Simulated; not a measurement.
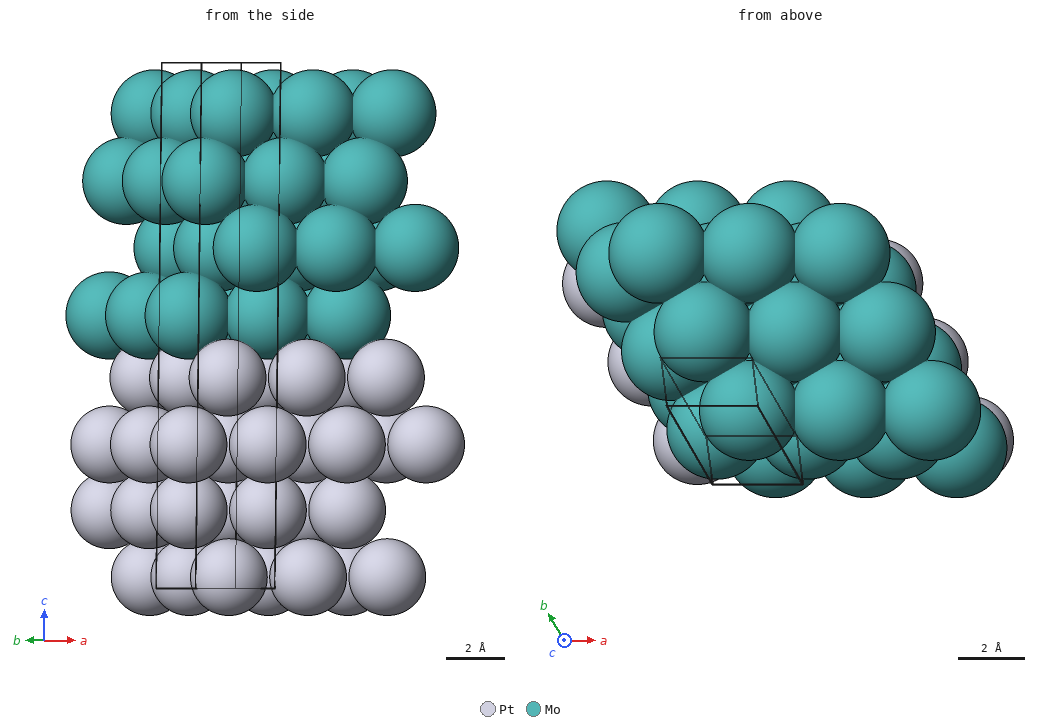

A space-filling picture of a periodic stack of two materials, seen from the side and from above; the box is the simulation cell in a reduced setting, and 3×3 cells are drawn in the plane (a layer on the cell's face shows at both ends).

### Which crystals and which planes make up the interface?

Pt (1 1 1) (Fm-3m, 4 atoms) and Mo (1 1 1) (Fm-3m, 4 atoms).

### Give the in-plane cell and the period of the stack.

The in-plane vectors are 2.77 and 2.77 Å long, those of Pt, to which Mo is strained; the stack repeats after 18.4 Å.

The atoms and the stacking vector were relaxed with the program, DFT PBEsol, scalar-relativistic, plane waves, PAW, the in-plane cell held. The two parents, named as they started, are listed structures, not always the stable forms, and thin layers can change their stacking on relaxation.

The PBEsol cell relaxation behind this (8 atoms in its input) took 13 min (wall time) on one thread (processor not recorded). The program was a development build.
